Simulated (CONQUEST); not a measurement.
**A series of single points on Mg**

System: Mg (4 atoms in the cell).
Method: Kohn-Sham DFT of a periodic cell, PBE, PseudoDojo NC PBE, no spin polarisation (CONQUEST 1.3).

The 7 runs differ only in the geometry, by an even scaling of the cell at fixed fractional positions. The structure derives from an entry of the Crystallography Open Database.

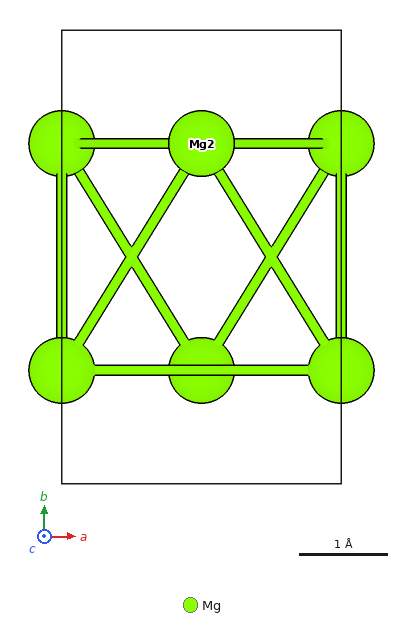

Figure 1. The structure of run 4 (ball-and-stick view of the cell of the calculation, along the c axis; atoms are numbered from 1 in the order of the input).

### Input of run 4
```
IO.Title Mg
IO.Coordinates coords.dat
IO.FractionalAtomicCoords T
IO.Iprint 2
IO.Iprint_init 1
General.NumberOfSpecies 1
General.PseudopotentialType hamann
AtomMove.TypeOfRun static
AtomMove.FullStress T
Grid.PointsAlongX 32
Grid.PointsAlongY 60
Grid.PointsAlongZ 60
DM.SolutionMethod diagon
Diag.MPMesh T
Diag.GammaCentred T
Diag.MPMeshX 8
Diag.MPMeshY 5
Diag.MPMeshZ 5
Diag.kT 0.00183747
minE.SCTolerance 1e-6
SC.MaxIters 100
IO.AtomChargeOutput T
%block ChemicalSpeciesLabel
1 24.310 Mg
%endblock
```

Command:
```bash
Conquest
```

Lattice vectors (Å) and fractional positions of run 4:
```
   3.209300    0.000000    0.000000
   0.000000    5.210300    0.000000
   0.000000    0.000000    5.558671
Mg  0.000000  0.750000  0.333333
Mg  0.500000  0.750000  0.833333
Mg  0.000000  0.250000  0.666667
Mg  0.500000  0.250000  0.166667
```

Run 3 has the same physical settings and fractional positions; its lattice vectors (Å) are:
```
   3.187760    0.000000    0.000000
   0.000000    5.175330    0.000000
   0.000000    0.000000    5.521363
```

### Results, with one run withheld

```tsv
run	volume per atom (Å³)	free energy per atom, from the lowest run given (meV)	pressure (GPa)
1	21.843	9.56	2.35
2	22.308	4.00	1.49
3	22.772	?	?
4	23.237	0.00	−0.01
5	23.702	1.02	−0.66
6	24.167	3.83	−1.28
7	24.631	8.29	−1.79
```

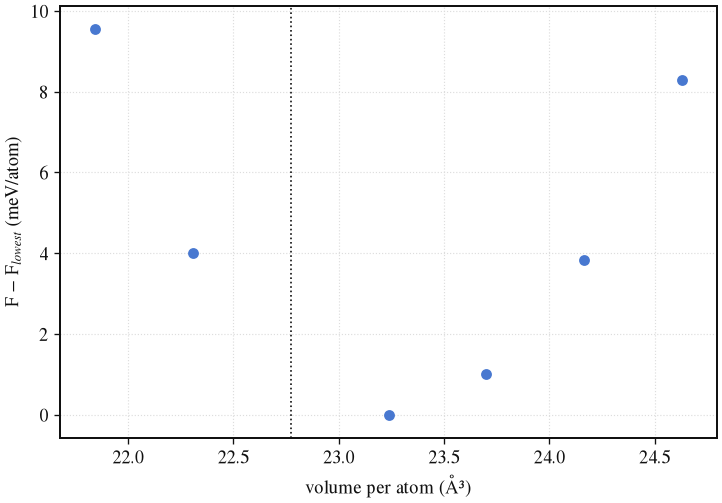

Figure 2. Free energy per atom of the runs given; the dotted line marks run 3.

Fit the runs given and predict run 3.

A cubic polynomial in V^(−2/3) (the Birch–Murnaghan form), fitted to the 6 runs given, misses them by at most 0.02 meV per atom. With x = V^(−2/3) − 0.12265 Å⁻², it reads F = −0.0050753 − 168.37 x + 3.681e+05 x² + 1.0996e+05 x³ (meV per atom). At run 3 it gives 0.91 meV per atom, and the run itself gives 0.91. The slope of the fit gives a pressure −dF/dV of 0.68 GPa there, and the run prints 0.66 GPa. The fit has its minimum at 23.216 Å³ per atom, where V d²F/dV² gives 34.1 GPa. Cell shape and fractional positions are held, so this is the stiffness under even scaling; the relaxed bulk modulus wasn't computed.

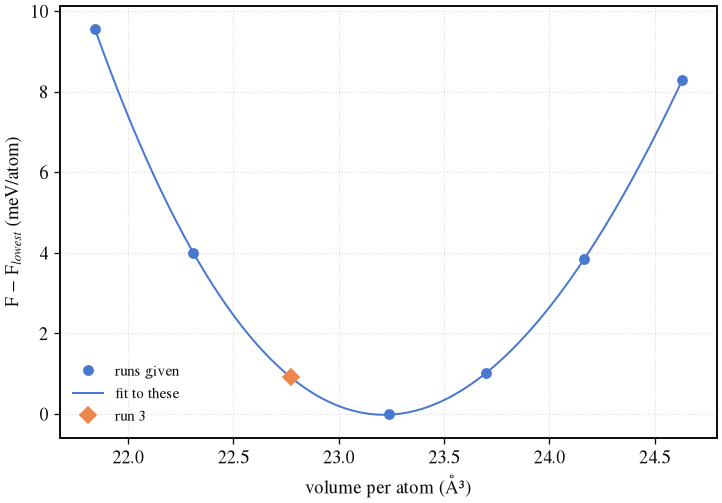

Figure 3. The fit and the withheld run.

### Some lines of the output (run 3)
```
[...]
      Using Fermi-Dirac smearing
          Free Energy (E-TS)               :      -237.539384709799378 Ha
          DFT Total Energy                 :      -237.532424156834026 Ha
          Free Energy (E-TS)               :      -237.534803163841133 Ha
          DFT Total Energy                 :      -237.533137562364686 Ha
          Free Energy (E-TS)               :      -237.533677933564718 Ha
          DFT Total Energy                 :      -237.533293346644371 Ha
          Free Energy (E-TS)               :      -237.533676021014884 Ha
          DFT Total Energy                 :      -237.533293246049737 Ha
          Free Energy (E-TS)               :      -237.533676063911400 Ha
          DFT Total Energy                 :      -237.533293295076476 Ha
      | Free Energy as E-TS      =      -237.533676063911400 Ha
      |* DFT total energy        =      -237.533293295076476 Ha
    force: Average pressure:      0.65585406 GPa
```

Notes: With a small basis of atomic orbitals these values can differ much from converged plane-wave results.

Time and hardware: 7 timed runs behind this (PBE equation of state) took 33 to 36 s of wall time each (median 33 s), on one thread of Intel Xeon Platinum 8488C (Sapphire Rapids). The hosts were shared, so the times are rough.
